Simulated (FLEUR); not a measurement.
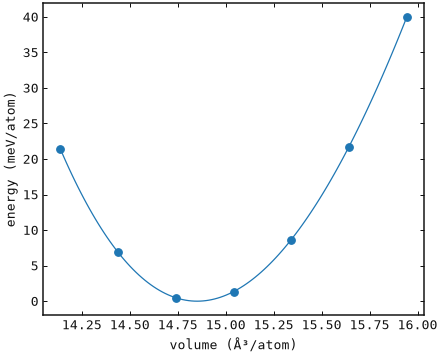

The figure shows the energy against volume.

Computed with FLEUR MaX-R8.1 (later development tree): all-electron LAPW DFT, no spin polarisation; energies at scaled volumes of the given cell, shape and fractions fixed, counted from the fit's minimum, third-order Birch-Murnaghan fit. Level: PBEsol.

Question: For which of these solids was it computed?
A. Ge, I4_1/amd (No. 141)
B. TlBiTe₂, R-3m (No. 166)
C. AlCu₃, Fm-3m (No. 225)
D. Ge₂Mo, I4/mmm (No. 139)

Answer: D, Ge₂Mo: energy from 0.47 meV/atom to 39.93 meV/atom, V0 14.85 Å³/atom, B0 182 GPa. The others give: Ge, energy from 0.26 meV/atom to 18.51 meV/atom, V0 18.39 Å³/atom, B0 78.5 GPa; TlBiTe₂, energy from 0.00 meV/atom to 42.48 meV/atom, V0 32.79 Å³/atom, B0 45.3 GPa; AlCu₃, energy from 0.14 meV/atom to 21.66 meV/atom, V0 11.98 Å³/atom, B0 152 GPa.

For Ge, limits of the calculation: the atomic fractions, and in a volume scan the shape, are frozen while scaling, which makes layered, chain and framework solids too stiff.

For Ge₂Mo, limits of the calculation: the atomic fractions, and in a volume scan the shape, are frozen while scaling, which makes layered, chain and framework solids too stiff.

For TlBiTe₂, limits of the calculation: spin-orbit coupling left out, heavy elements; the atomic fractions, and in a volume scan the shape, are frozen while scaling, which makes layered, chain and framework solids too stiff.
